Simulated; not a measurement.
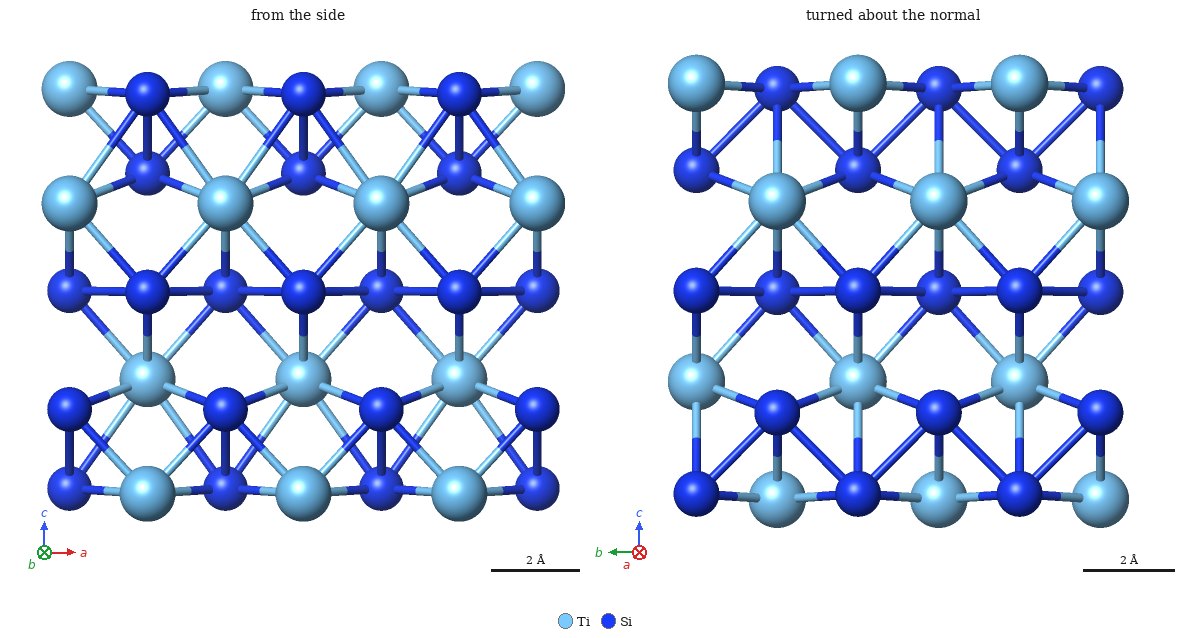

A ball-and-stick picture of a periodic slab, seen from the side and turned about the normal. The surface normal points up in side views; the vacuum is left out. 3×3 cells are drawn in the plane, with atoms at the edges repeated.

The cell holds 4 Ti, 6 Si. The slab was cut from bulk TiSi2 (Cmcm).

Question: What do the upper and lower surfaces expose?

Answer: The top face ends in Si and Ti, the bottom face in Si and Ti. The two faces are alike.

Question: How far does the slab extend along the normal?

Answer: About 9 Å from the lowest to the highest atom.

Question: Count the planes and say what each contains, starting at the top.

Answer: Seven planes: TiSi / Si / Ti / Si / Ti / Si / TiSi.

Question: What facet is shown?

Answer: (0 1 0).

Provenance: a structure based on an entry of the Materials Project, from which, or from its relaxed cell, a slab was cut. The atoms were relaxed in a fixed cell with the program, DFT PBE, scalar-relativistic, plane waves, PAW.

The PBE relaxation behind this (10 atoms in its input) took 7.6 min of wall time on one thread of Arm Neoverse V1, with a peak memory of 0.68 GiB. The command was `dft run input.yaml --threads 1 --pin off --max-ram 2560MiB --backend cpu --events-out ev --progress --plain --runs-dir out`. The host was shared, and the program was a development build.
